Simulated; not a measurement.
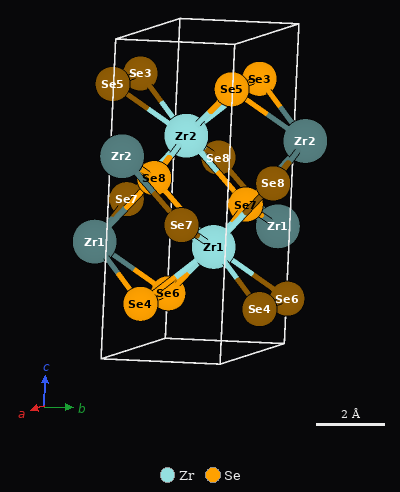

Fig. 1: The structure as given in the input (ball-and-stick view of the cell of the calculation, seen slightly off an axis; neighbours outside the cell are drawn fainter; atoms are numbered from 1 in the order of the input). An atom can appear more than once, as a periodic image.

# What a change does: geometry relaxation on ZrSe3

System: ZrSe3 (P2₁/m, 8 atoms in the cell).
Method of the first run: Kohn-Sham DFT of a periodic cell, PBEsol with D3(BJ), built-in PAW, no spin polarisation.

The structure derives from an entry of the Crystallography Open Database. Text and figures count atoms from 1; the logs count them from 0 in places.

### The input, the first run
```yaml
crystal:
  lattice:
    - [5.4109, 0.0, 0.0]
    - [0.0, 3.7488, 0.0]
    - [-1.2294209091, 0.0, 9.3636349901]
  atoms:
    - { symbol: Zr, position: [0.715, 0.75, 0.344] }
    - { symbol: Zr, position: [0.285, 0.25, 0.656] }
    - { symbol: Se, position: [0.112, 0.75, 0.831] }
    - { symbol: Se, position: [0.888, 0.25, 0.169] }
    - { symbol: Se, position: [0.544, 0.75, 0.826] }
    - { symbol: Se, position: [0.456, 0.25, 0.174] }
    - { symbol: Se, position: [0.238, 0.75, 0.446] }
    - { symbol: Se, position: [0.762, 0.25, 0.554] }
hamiltonian:
  xc: pbesol
  pseudopotentials: { kind: paw }
  dispersion: d3bj
kpoints:
  mp_grid: { grid: [5, 7, 3] }
scf:
  occupations: { method: fermi_dirac, width: 0.05 }
output:
  forces: true
  stress: true
  eigenvalues: true
relax:
  f_tol: 0.01
  max_steps: 40
  cell: { stress_tol: 0.05 }
```

Launched with:
```bash
dft run input.yaml --threads 4 --pin off --max-ram 11264MiB --backend cpu --events-out ev --progress --plain --runs-dir out
```

Hardware: 4 threads of Arm Neoverse V2, 24 GiB of memory available, shared host.

### Output, shortened to warnings, some set-up lines, iterations and results (the first run)
```
Basis set: ecut = 420 eV, 3689 PW (Γ), exchange–correlation on 80×54×128 points (8 copies of the dense FFT grid, shifted against one another)
Symmetry: 4 space group operations
k-points: 32 of 105
Initial density: superposition of atomic densities (neutral atoms: chi_scale 0, normalization atom), corrected by the library's trained network
[...]
SCF iter   1: F=—  HF=-40814.212362 eV  |F-HF|=—  |Δ(HF+E_count)|=         —  Δρ=4.52e-3  dr2=1.06e-1  ethr=1.77e-3  ⟨swp⟩=5.5  Hψ=8223  notcnv=0  defer=40
SCF iter   2: F=—  HF=-40814.200055 eV  |F-HF|=—  |Δ(HF+E_count)|=   1.23e-2  Δρ=2.18e-3  dr2=6.62e-3  ethr=8.84e-5  ⟨swp⟩=2.0  Hψ=2947  notcnv=0  defer=130
SCF iter   3: F=—  HF=-40814.200841 eV  |F-HF|=—  |Δ(HF+E_count)|=   7.86e-4  Δρ=1.14e-3  dr2=1.91e-3  ethr=5.52e-6  ⟨swp⟩=2.0  Hψ=2645  notcnv=0  defer=130
SCF iter   4: F=—  HF=-40814.201362 eV  |F-HF|=—  |Δ(HF+E_count)|=   5.20e-4  Δρ=1.76e-4  dr2=7.53e-5  ethr=1.59e-6  ⟨swp⟩=2.0  Hψ=2814  notcnv=0  defer=130
SCF iter   5: F=—  HF=-40814.201377 eV  |F-HF|=—  |Δ(HF+E_count)|=   1.52e-5  Δρ=5.14e-5  dr2=7.77e-6  ethr=6.27e-8  ⟨swp⟩=2.2  Hψ=4074  notcnv=0  defer=130
[... 100 lines ...]
SCF iter   5: F=—  HF=-40814.411807 eV  |F-HF|=—  |Δ(HF+E_count)|=   1.63e-8  Δρ=1.18e-6  dr2=3.34e-9  ethr=8.62e-11  ⟨swp⟩=2.0  Hψ=2710  notcnv=0
SCF iter   6: F=—  HF=-40814.411807 eV  |F-HF|=—  |Δ(HF+E_count)|=  1.16e-10  Δρ=2.96e-7  dr2=1.25e-10  ethr=2.78e-12  ⟨swp⟩=2.1  Hψ=3529  notcnv=0
SCF iter   7: F=-40814.411807 eV  HF=-40814.411807 eV  |F-HF|=7.28e-12  |Δ(HF+E_count)|=  2.91e-11  Δρ=5.10e-8  dr2=2.18e-12  ethr=1.00e-12  ⟨swp⟩=4.0  Hψ=8084  notcnv=0
SCF 11 converged in 7 iterations: F = -40814.411807 eV  dr2 = 2.18e-12
relax step  11: F+E_penalty+E_count = -40814.41180710 eV  Δ(F+E_penalty+E_count) = +2.013e-3 eV  max|allowed force component| = 3.355e-3 eV/Å  Δτ_max = 0.0000 Å  P = -0.012 …
basis re-selected at this cell: Δ(F+E_penalty+E_count) = +2.013e-3 eV, ΔP = -0.002 GPa vs the last step (what re-selecting the basis moved, of the pressure what is left beyond the Pulay correction that the steps carried, after the strain that the cell walked since its last selection, with what the …
SCF converged after 7 iterations
Free energy (F): -40814.411807 eV
Harris-Foulkes:  -40814.411807 eV  (|F-HF|=7.28e-12)
Internal energy: -40814.403679 eV  (E = F + TS)
E sigma→0 (E₀):  -40814.407743 eV
Entropy (-TS):   -0.008128 eV (-1.016 meV/atom)
Fermi energy:    11.170266 eV
--- Per-component energies (eV) ---
  E_band       = -2299.636512
  E_kinetic    = 1386.662246
  E_local      = -15091.250898  (includes V_loc(G=0)·N_el)
  E_nonlocal   = -3394.006970
  E_hartree    = 7316.080896
  E_xc         = -947.316253
  E_vxc        = -977.693368  (∫ρ·V_xc dr)
  E_paw        = -17006.560571  (= ΣΔE_a)
  E_vpaw       = 1144.494230  (= ΣTr[D̂ρ^β])
  E_aug_tail   = -0.003498  (compensation charges beyond the density's cutoff)
  E_ewald      = -13081.090291
  E_disp       = -3.300483  (pairwise vdW)
  E_core_change = 6.382143  (= ΣΔE_core)
  E_smearing   = -0.008128  (= −TS)
  E_closure    = 0.000000  (closes the sum)
  Σ components = -40814.411807   (vs F -40814.411807, Δ=0.00e0)
--- Forces (eV/Å), atoms counted from 1 ---
  atom   1  Zr    -0.00017552     0.00000000    -0.00123687
  atom   2  Zr     0.00017552     0.00000000     0.00123687
  atom   3  Se     0.00091167     0.00000000    -0.00262249
  atom   4  Se    -0.00091167     0.00000000     0.00262249
  atom   5  Se     0.00067979     0.00000000    -0.00238442
  atom   6  Se    -0.00067979     0.00000000     0.00238442
  atom   7  Se     0.00077520     0.00000000     0.00335513
  atom   8  Se    -0.00077520     0.00000000    -0.00335513
  max |Σ_I F_I| component: 2.17e-19 eV/Å
--- Stress (GPa, compression-positive) ---
       -0.009421       0.000000       0.001469
        0.000000      -0.009690       0.000000
        0.001469       0.000000      -0.017682
  P = ⅓ Tr σ = -0.0123 GPa (-0.123 kbar)
[...]
```

The second run used a changed input.

### The two runs side by side

| quantity | the first run | the second run |
| --- | --- | --- |
| outcome | converged | converged |
| free energy per atom (eV) | −5101.8015 | −5101.4043 |
| energy per atom, smearing taken to zero (eV) | −5101.8010 | −5101.4042 |
| gap on the mesh (eV) | 0.00 | 0.31 |
| pressure (GPa) | −0.01 | 0.00 |
| volume per atom (Å³) | 21.57 | 23.44 |
| largest force (eV/Å) | 0.003 | 0.006 |
| SCF iterations | 88 | 53 |
| irreducible k-points | 32 | 32 |
| wall time (shared host) | 69 s | 43 s |

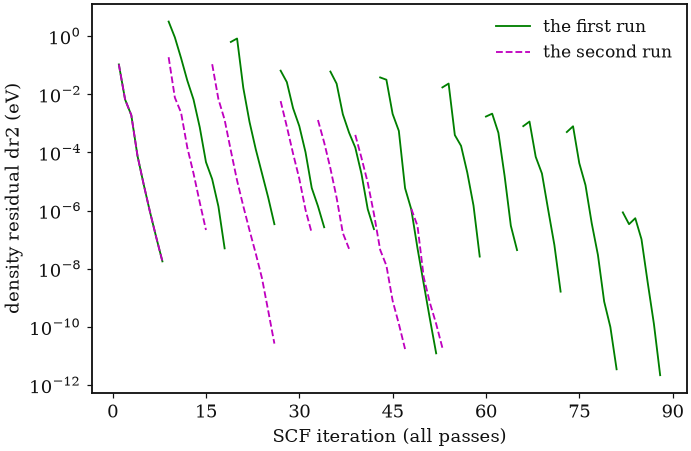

Fig. 2: Convergence of the two runs: density residual dr2 against the SCF iteration. A break in a curve parts two SCF passes. The first run takes 88 iterations in all, and the second run takes 53.

What was changed in the input?

The change (lines with − go, lines with + come):
```diff
-  dispersion: d3bj
```

The total energies belong to different models, so their difference says nothing on which is more stable or more accurate. A gap of 0.31 eV opens on the mesh, where the first run has none. The volume per atom goes from 21.57 to 23.44 Å³. The SCF takes 53 iterations over all geometry steps against 88. On the same kind of shared host the second run took about 0.63 times as long.

### Output, shortened to warnings, some set-up lines, iterations and results (the second run)
```
Basis set: ecut = 420 eV, 3689 PW (Γ), exchange–correlation on 80×54×128 points (8 copies of the dense FFT grid, shifted against one another)
Symmetry: 4 space group operations
k-points: 32 of 105
Initial density: superposition of atomic densities (neutral atoms: chi_scale 0, normalization atom), corrected by the library's trained network
[...]
SCF iter   1: F=—  HF=-40811.217936 eV  |F-HF|=—  |Δ(HF+E_count)|=         —  Δρ=4.52e-3  dr2=1.06e-1  ethr=1.77e-3  ⟨swp⟩=5.5  Hψ=8223  notcnv=0  defer=40
SCF iter   2: F=—  HF=-40811.205630 eV  |F-HF|=—  |Δ(HF+E_count)|=   1.23e-2  Δρ=2.18e-3  dr2=6.62e-3  ethr=8.84e-5  ⟨swp⟩=2.0  Hψ=2947  notcnv=0  defer=130
SCF iter   3: F=—  HF=-40811.206416 eV  |F-HF|=—  |Δ(HF+E_count)|=   7.86e-4  Δρ=1.14e-3  dr2=1.91e-3  ethr=5.52e-6  ⟨swp⟩=2.0  Hψ=2645  notcnv=0  defer=130
SCF iter   4: F=—  HF=-40811.206936 eV  |F-HF|=—  |Δ(HF+E_count)|=   5.20e-4  Δρ=1.76e-4  dr2=7.53e-5  ethr=1.59e-6  ⟨swp⟩=2.0  Hψ=2814  notcnv=0  defer=130
SCF iter   5: F=—  HF=-40811.206951 eV  |F-HF|=—  |Δ(HF+E_count)|=   1.52e-5  Δρ=5.14e-5  dr2=7.77e-6  ethr=6.27e-8  ⟨swp⟩=2.2  Hψ=4074  notcnv=0  defer=130
[... 57 lines ...]
SCF iter   4: F=—  HF=-40811.234238 eV  |F-HF|=—  |Δ(HF+E_count)|=   3.71e-7  Δρ=4.77e-7  dr2=6.62e-10  ethr=4.25e-12  ⟨swp⟩=2.0  Hψ=4161  notcnv=0
SCF iter   5: F=—  HF=-40811.234238 eV  |F-HF|=—  |Δ(HF+E_count)|=  2.76e-10  Δρ=2.13e-7  dr2=1.27e-10  ethr=1.00e-12  ⟨swp⟩=1.8  Hψ=2505  notcnv=0
SCF iter   6: F=-40811.234238 eV  HF=-40811.234238 eV  |F-HF|=7.28e-12  |Δ(HF+E_count)|=  1.31e-10  Δρ=6.26e-8  dr2=1.90e-11  ethr=1.00e-12  ⟨swp⟩=4.0  Hψ=7765  notcnv=0
SCF 7 converged in 6 iterations: F = -40811.234238 eV  dr2 = 1.90e-11
relax step   7: F+E_penalty+E_count = -40811.23423755 eV  Δ(F+E_penalty+E_count) = +2.688e-4 eV  max|allowed force component| = 5.616e-3 eV/Å  Δτ_max = 0.0000 Å  P = -0.001 …
basis re-selected at this cell: Δ(F+E_penalty+E_count) = +2.688e-4 eV, ΔP = -0.000 GPa vs the last step (what re-selecting the basis moved, of the pressure what is left beyond the Pulay correction that the steps carried, after the strain that the cell walked since its last selection, with what the …
SCF converged after 6 iterations
Free energy (F): -40811.234238 eV
Harris-Foulkes:  -40811.234238 eV  (|F-HF|=7.28e-12)
Internal energy: -40811.232819 eV  (E = F + TS)
E sigma→0 (E₀):  -40811.233528 eV
Entropy (-TS):   -0.001418 eV (-0.177 meV/atom)
Fermi energy:    9.922265 eV
--- Per-component energies (eV) ---
  E_band       = -2450.265742
  E_kinetic    = 1380.694251
  E_local      = -16364.565062  (includes V_loc(G=0)·N_el)
  E_nonlocal   = -3394.128919
  E_hartree    = 7878.669329
  E_xc         = -944.433259
  E_vxc        = -973.846674  (∫ρ·V_xc dr)
  E_paw        = -17006.624966  (= ΣΔE_a)
  E_vpaw       = 1144.245255  (= ΣTr[D̂ρ^β])
  E_aug_tail   = -0.003577  (compensation charges beyond the density's cutoff)
  E_ewald      = -12367.222760
  E_core_change = 6.382143  (= ΣΔE_core)
  E_smearing   = -0.001418  (= −TS)
  E_closure    = 0.000000  (closes the sum)
  Σ components = -40811.234238   (vs F -40811.234238, Δ=0.00e0)
--- Forces (eV/Å), atoms counted from 1 ---
  atom   1  Zr    -0.00094660    -0.00000000    -0.00004150
  atom   2  Zr     0.00094660     0.00000000     0.00004150
  atom   3  Se    -0.00161747    -0.00000000     0.00561596
  atom   4  Se     0.00161747     0.00000000    -0.00561596
  atom   5  Se     0.00168182     0.00000000     0.00349096
  atom   6  Se    -0.00168182    -0.00000000    -0.00349096
  atom   7  Se     0.00075634     0.00000000     0.00250378
  atom   8  Se    -0.00075634     0.00000000    -0.00250378
  max |Σ_I F_I| component: 8.67e-19 eV/Å
--- Stress (GPa, compression-positive) ---
       -0.007683       0.000000       0.002323
        0.000000      -0.009952      -0.000000
        0.002323      -0.000000       0.013922
  P = ⅓ Tr σ = -0.0012 GPa (-0.012 kbar)
--- Relaxed structure (6 steps of the walk, 4 accepted, 1 SCFs on fresh bases) ---
[...]
```
